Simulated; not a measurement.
## Band-structure calculation, with input and output: ZrSe$_{2}$ (part 1 of 2)

System: ZrSe$_{2}$ (P-3m1, 3 atoms in the cell).
Method: DFT, HSE06, plane waves, PAW, no spin polarisation (unnamed code).

The structure derives from an entry of the Crystallography Open Database. The geometry comes from this level: r2scan-rvv10 (a point of a series of strains). It belongs to a series of runs on one base structure; here: uniaxial_z strain +4.5%. Figures and captions count atoms from 1; the log counts them from 0 in places.

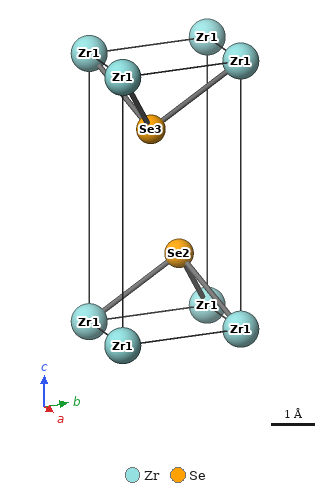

The structure as given in the input (ball-and-stick view of the cell of the calculation, seen slightly off an axis; atoms are numbered from 1 in the order of the input). Near neighbours in the crystal (not all of them lie inside the picture): Zr has 6 Se at 2.70 Å; Se has 3 Zr at 2.70 Å.

The input:
```yaml
crystal:
  lattice:
    - [3.7893855286, 0.0, 0.0]
    - [-1.8946927643, 3.2817041325, 0.0]
    - [0.0, 0.0, 6.4600450291]
  atoms:
    - { symbol: Zr, position: [0.0, 0.0, 0.0] }
    - { symbol: Se, position: [0.3333333333, 0.6666666667, 0.243734577] }
    - { symbol: Se, position: [0.6666666667, 0.3333333333, 0.756265423] }
kpoints:
  mp_grid: { grid: [6, 6, 4] }
  band_path:
    path:
      - [0.0, 0.0, 0.0]
      - [0.5, 0.0, 0.0]
      - [0.3333333333, 0.3333333333, 0.0]
      - [0.0, 0.0, 0.5]
      - [0.5, 0.0, 0.5]
      - [0.3333333333, 0.3333333333, 0.5]
      - [0.0, 0.5, 0.5]
    npoints: 1
hamiltonian:
  xc: hse06
scf:
  occupations: { method: fixed }
  n_extra_bands: 4
output:
  forces: true
  stress: true
  eigenvalues: true
```

Run on 4 threads of Arm Neoverse V1, 24 GiB of memory available, shared host.

Run as:
```bash
dft run input.yaml --threads 4 --pin off --max-ram 5529MiB --backend cpu --events-out ev --progress --plain --runs-dir out
```

Output:
```
Warning: output.stress: scf.convergence.dr2_threshold = 1e-7 eV (the SCF's general default) is looser than the 3e-10 eV advised for a printed stress (1e-10 eV for each atom of the cell: 3). What an SCF threshold leaves in a stress goes as its square root, and in the free energy as the threshold itself, and one threshold admits the most on a small cell: of the crystals measured, under no hybrid functional and no lock of the moments, on runs that ended without the residual-converged pass, on stresses that held no estimate of that error, the worst erred by over 100 MPa in a component at 1e-7 eV an atom and by under 5 at 1e-10. Set scf.convergence.dr2_threshold to 3e-10 eV or tighter. The threshold is an SCF's pass mark: one that does not reach it within its budget of iterations ends unconverged, or closes short of it on a stop that the run arms, and scf.convergence.dr2_threshold's page says what that costs each kind of run
Warning: output.stress: scf.exx.energy_threshold = 1e-6 eV is looser than the 3e-8 eV advised for a stress under a hybrid functional (1e-8 eV for each atom of the cell: 3). Every SCF of the exchange loop can meet its threshold on dr2 while the loop round them stops early: no threshold on dr2 bounds what that leaves in the stress. Set scf.exx.energy_threshold to 3e-8 eV or tighter. The threshold is the loop's pass mark: a loop that does not reach it within its budget of cycles ends unconverged, and scf.exx.energy_threshold's page has the law
scf.n_extra_bands = 4 over 22 filled bands (N_el = 44.0): the run solves 26 bands
Engine: dft, aarch64-unknown-linux-gnu
Pseudopotentials: kind: paw
Pseudopotential: Zr, paw, valence charge 12, recommended cutoff 420 eV (normal), Zr.paw
Pseudopotential: Se, paw, valence charge 16, recommended cutoff 420 eV (normal), Se.paw
Functional definition: HSE06
  parameter a = 0.25
  parameter omega = 0.11/bohr
  exchange = pbe_x - a*pbe_x_sr(omega) + a*exact_x_sr(omega)
  correlation = pbe_c
davidson cushion auto → on  (no smearing: the cushion is to keep the highest requested band from converging to the state above it; pin scf.eigensolver.cushion to override)
Crystal: 3 atoms, lattice volume = 80.335 Å³
Basis set: ecut = 420 eV, 1581 PW (Γ), exchange–correlation on 54×54×90 points (8 copies of the dense FFT grid, shifted against one another)
Bands: 26, of which v1, the nominal top of the filled ones, is band 22 counted from 1 (21 counted from 0)
Symmetry: 12 space group operations
Space group: P-3m1 (ITA 164), of the structure as read, at distance tolerance 4.3e-5 Å
k-points: 24 of 144
Non-local potential: Zr, projectors of the file, l = 0: 3, l = 1: 2, l = 2: 2, l = 3: 2
Non-local potential: Se, projectors of the file, l = 0: 2, l = 1: 2, l = 2: 3, l = 3: 1
PAW form: soft (Blöchl's): semilocal exchange-correlation on the pseudo side does not see the compensation charge
PAW frozen core: Zr, regenerated for the run's functional, and the local potential with it (the file was generated under x = pbe(κ = 0.804, μ = 0.2195149727645171), c = pbe(β = 0.06672455060314922))
PAW frozen core: Se, regenerated for the run's functional, and the local potential with it (the file was generated under x = pbe(κ = 0.804, μ = 0.2195149727645171), c = pbe(β = 0.06672455060314922))
PAW one-centre angular grid: Zr, 590 points (default); XC on 64 Gauss nodes
PAW one-centre angular grid: Se, 590 points (default); XC on 64 Gauss nodes
Initial density: superposition of atomic densities (neutral atoms: chi_scale 0, normalization atom), corrected by the library's trained network
Initial wavefunctions: pseudopotential atomic-orbital guess
Functional: x = pbe(κ = 0.804, μ = 0.2195149727645171), c = pbe(β = 0.06672455060314922), warm-up for x = pbe(κ = 0.804, μ = 0.2195149727645171) + 0.25 (exact − pbe) at short range (hse, ω = 0.20786987370883472 Å⁻¹), c = pbe(β = 0.06672455060314922); HSE06 as pw.x's `hse` composes it (authors' and Libxc's form: `xc: wpbeh`)
SCF iter   1: F=—  HF=-15126.047350 eV  |F-HF|=—  |Δ(HF+E_count)|=         —  Δρ=1.47e-3  dr2=2.95e-3  ethr=1.77e-3  ⟨swp⟩=5.2  Hψ=2429  notcnv=0
preconditioner: auto → none  [insulator: Δε(μ)=0.381 eV  Ē_g=7.406 eV  n_scr=22 (ndim 8)  ℏωp=16.6 eV  f_vac=0.104]
SCF iter   2: F=—  HF=-15126.048779 eV  |F-HF|=—  |Δ(HF+E_count)|=   1.43e-3  Δρ=1.33e-3  dr2=4.60e-3  ethr=6.71e-6  ⟨swp⟩=4.1  Hψ=2147  notcnv=0  defer=3
SCF iter   3: F=—  HF=-15126.048116 eV  |F-HF|=—  |Δ(HF+E_count)|=   6.63e-4  Δρ=4.74e-4  dr2=4.41e-4  ethr=6.71e-6  ⟨swp⟩=3.6  Hψ=1571  notcnv=0
iter 4 solved again at ethr=4.78e-8 eV; its pass at ethr=1.00e-6 eV (dr2=2.10e-5 eV) is discarded
SCF iter   4: F=—  HF=-15126.048126 eV  |F-HF|=—  |Δ(HF+E_count)|=   9.91e-6  Δρ=2.07e-4  dr2=2.12e-5  ethr=4.78e-8  ⟨swp⟩=3.3  Hψ=2934  notcnv=0
SCF iter   5: F=-15126.048164 eV  HF=-15126.048163 eV  |F-HF|=1.10e-6  |Δ(HF+E_count)|=   3.74e-5  Δρ=3.26e-5  dr2=3.79e-7  ethr=4.78e-8  ⟨swp⟩=3.0  Hψ=1650  notcnv=0
SCF 1 stopped early in 5 iterations: F = -15126.048164 eV  dr2 = 3.79e-7
  greatest PAW one-centre occupation: 1.000 electrons in one spin orbital (limit 2), on the Se atom at site 2 (counted from 0), in its partial waves of l = 2
Initial density: handed on by an earlier stage of this run
Initial wavefunctions: those handed on with the density
Functional: x = pbe(κ = 0.804, μ = 0.2195149727645171) + 0.25 (exact − pbe) at short range (hse, ω = 0.20786987370883472 Å⁻¹), c = pbe(β = 0.06672455060314922); HSE06 as pw.x's `hse` composes it (authors' and Libxc's form: `xc: wpbeh`)
Exchange kernel: α = 0.2500, screened, ω = 0.2079 Å⁻¹, Wigner–Seitz truncation, v(0) = 1046.5898 eV·Å³, q-mesh 6×6×4, nearest image of the exchange supercell L = 22.74 Å, pair-density grid 18×18×30, without the augmentation charges, whose exchange is taken in its separable form by FFT convolution over the k-point mesh (sized by the pseudopotential files, 24×24×45 at the most), smooth part of the exact exchange by density-matrix convolution
Frozen-core exchange: fock
SCF iter   1: F=—  HF=-15131.707886 eV  |F-HF|=—  |Δ(HF+E_count)|=         —  Δρ=8.88e-3  dr2=2.20e-1  ethr=8.61e-9  ⟨swp⟩=10.4  Hψ=4149  notcnv=0
preconditioner: auto → none  [insulator: Δε(μ)=1.229 eV  Ē_g=8.958 eV  n_scr=22 (ndim 8)  ℏωp=16.6 eV  f_vac=0.105]
SCF iter   2: F=—  HF=-15131.697807 eV  |F-HF|=—  |Δ(HF+E_count)|=   1.01e-2  Δρ=8.93e-3  dr2=2.50e-1  ethr=8.61e-9  ⟨swp⟩=8.3  Hψ=4196  notcnv=0
SCF iter   3: F=—  HF=-15131.648780 eV  |F-HF|=—  |Δ(HF+E_count)|=   4.90e-2  Δρ=1.98e-3  dr2=4.37e-3  ethr=8.61e-9  ⟨swp⟩=8.0  Hψ=3731  notcnv=0  defer=1
SCF iter   4: F=—  HF=-15131.662455 eV  |F-HF|=—  |Δ(HF+E_count)|=   1.37e-2  Δρ=1.37e-3  dr2=1.73e-3  ethr=8.61e-9  ⟨swp⟩=6.0  Hψ=3042  notcnv=0
SCF iter   5: F=—  HF=-15131.662006 eV  |F-HF|=—  |Δ(HF+E_count)|=   4.49e-4  Δρ=5.11e-4  dr2=1.20e-4  ethr=8.61e-9  ⟨swp⟩=5.4  Hψ=2724  notcnv=0
SCF iter   6: F=—  HF=-15131.662255 eV  |F-HF|=—  |Δ(HF+E_count)|=   2.49e-4  Δρ=1.43e-4  dr2=1.59e-5  ethr=8.61e-9  ⟨swp⟩=5.0  Hψ=2362  notcnv=0
SCF iter   7: F=-15131.662252 eV  HF=-15131.662252 eV  |F-HF|=7.63e-8  |Δ(HF+E_count)|=   3.14e-6  Δρ=1.68e-5  dr2=2.18e-6  ethr=8.61e-9  ⟨swp⟩=3.0  Hψ=1639  notcnv=0
SCF 2 stopped early in 7 iterations: F = -15131.662252 eV  dr2 = 2.18e-6
  Residual-converged pass: ⟨swp⟩=3.9  Hψ=1888  notcnv=0  max |occ|·‖R‖ = 6.7e-6 eV (tolerance 6.7e-6 eV)  dr2=2.19e-6  dr2_onsite=2.10e-8  max |Δocc| = 0.0e0
hybrid outer 1: dexx = +1.684e-2 eV, tail = 1.18e-4 eV
Exchange kernel: α = 0.2500, screened, ω = 0.2079 Å⁻¹, Wigner–Seitz truncation, v(0) = 1046.5898 eV·Å³, q-mesh 6×6×4, nearest image of the exchange supercell L = 22.74 Å, pair-density grid 18×18×30, without the augmentation charges, whose exchange is taken in its separable form by FFT convolution over the k-point mesh (sized by the pseudopotential files, 24×24×45 at the most), smooth part of the exact exchange by density-matrix convolution
Frozen-core exchange: fock
SCF iter   1: F=—  HF=-15131.662545 eV  |F-HF|=—  |Δ(HF+E_count)|=         —  Δρ=4.90e-5  dr2=1.25e-6  ethr=1.34e-6  ⟨swp⟩=2.2  Hψ=1396  notcnv=0
preconditioner: auto → none  [insulator: Δε(μ)=1.024 eV  Ē_g=8.723 eV  n_scr=22 (ndim 8)  ℏωp=16.6 eV  f_vac=0.106]
SCF iter   2: F=—  HF=-15131.662546 eV  |F-HF|=—  |Δ(HF+E_count)|=   1.36e-6  Δρ=2.55e-5  dr2=4.34e-7  ethr=2.55e-9  ⟨swp⟩=4.0  Hψ=2347  notcnv=0
SCF iter   3: F=—  HF=-15131.662546 eV  |F-HF|=—  |Δ(HF+E_count)|=   8.98e-8  Δρ=1.07e-5  dr2=1.46e-7  ethr=7.04e-10  ⟨swp⟩=2.8  Hψ=1426  notcnv=0
SCF iter   4: F=—  HF=-15131.662547 eV  |F-HF|=—  |Δ(HF+E_count)|=   7.85e-7  Δρ=6.29e-6  dr2=3.85e-8  ethr=7.67e-11  ⟨swp⟩=4.7  Hψ=2443  notcnv=0
SCF iter   5: F=—  HF=-15131.662547 eV  |F-HF|=—  |Δ(HF+E_count)|=   1.04e-8  Δρ=1.17e-6  dr2=2.35e-9  ethr=7.67e-11  ⟨swp⟩=3.0  Hψ=1497  notcnv=0
SCF iter   6: F=-15131.662547 eV  HF=-15131.662547 eV  |F-HF|=3.42e-10  |Δ(HF+E_count)|=   1.67e-8  Δρ=8.63e-7  dr2=5.25e-10  ethr=1.05e-12 (applied; sched 1.00e-12)  ⟨swp⟩=5.6  Hψ=2492  notcnv=0
SCF 3 converged in 6 iterations: F = -15131.662547 eV  dr2 = 5.25e-10
  Residual-converged pass: ⟨swp⟩=2.0  Hψ=1131  notcnv=0  max |occ|·‖R‖ = 5.4e-7 eV (tolerance 5.4e-7 eV)  dr2=5.26e-10  dr2_onsite=2.99e-10  max |Δocc| = 0.0e0
hybrid outer 2: dexx = +1.096e-6 eV, tail = 3.17e-8 eV, Δε = 1.76e-3 eV (about 5.68e-5 eV left of the loop's levels), ΔF = 1.18e-2 eV/Å (tail 1.75e-3)
Exchange kernel: α = 0.2500, screened, ω = 0.2079 Å⁻¹, Wigner–Seitz truncation, v(0) = 1046.5898 eV·Å³, q-mesh 6×6×4, nearest image of the exchange supercell L = 22.74 Å, pair-density grid 18×18×30, without the augmentation charges, whose exchange is taken in its separable form by FFT convolution over the k-point mesh (sized by the pseudopotential files, 24×24×45 at the most), smooth part of the exact exchange by density-matrix convolution
Frozen-core exchange: fock
SCF iter   1: F=—  HF=-15131.662547 eV  |F-HF|=—  |Δ(HF+E_count)|=         —  Δρ=1.95e-6  dr2=1.61e-9  ethr=3.60e-10  ⟨swp⟩=3.7  Hψ=1472  notcnv=0
SCF iter   2: F=-15131.662547 eV  HF=-15131.662547 eV  |F-HF|=9.82e-11  |Δ(HF+E_count)|=  9.64e-11  Δρ=4.78e-7  dr2=1.89e-10  ethr=3.50e-12  ⟨swp⟩=4.0  Hψ=2238  notcnv=0
SCF 4 converged in 2 iterations: F = -15131.662547 eV  dr2 = 1.89e-10
  Residual-converged pass: ⟨swp⟩=2.5  Hψ=1288  notcnv=0  max |occ|·‖R‖ = 6.3e-7 eV (tolerance 6.3e-7 eV)  dr2=1.90e-10  dr2_onsite=8.18e-11  max |Δocc| = 0.0e0
```

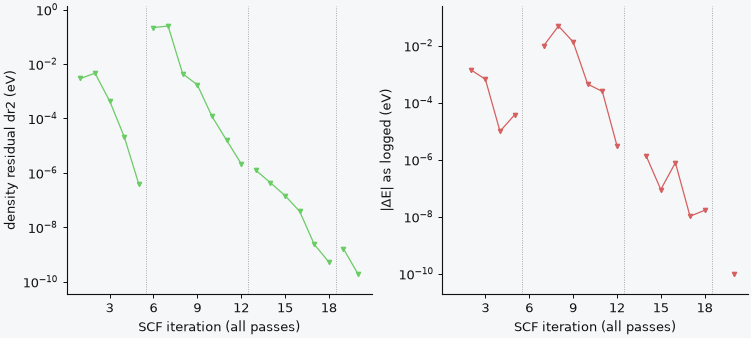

Convergence of the self-consistent field: density residual dr2 and size of the energy change against the SCF iteration. The run starts with a semilocal functional; after that each stretch between dotted lines is one SCF of the hybrid functional between two exact rebuilds of the exchange operator by the outer loop. Early passes are stopped at a loose threshold. The passes take 5, 7, 6 and 2 iterations.

Time and hardware: the HSE06 single point behind this (3 atoms in its input) took 84 s of wall time on 4 threads of Arm Neoverse V1. The machine was shared with other jobs. The unnamed code was a development build.
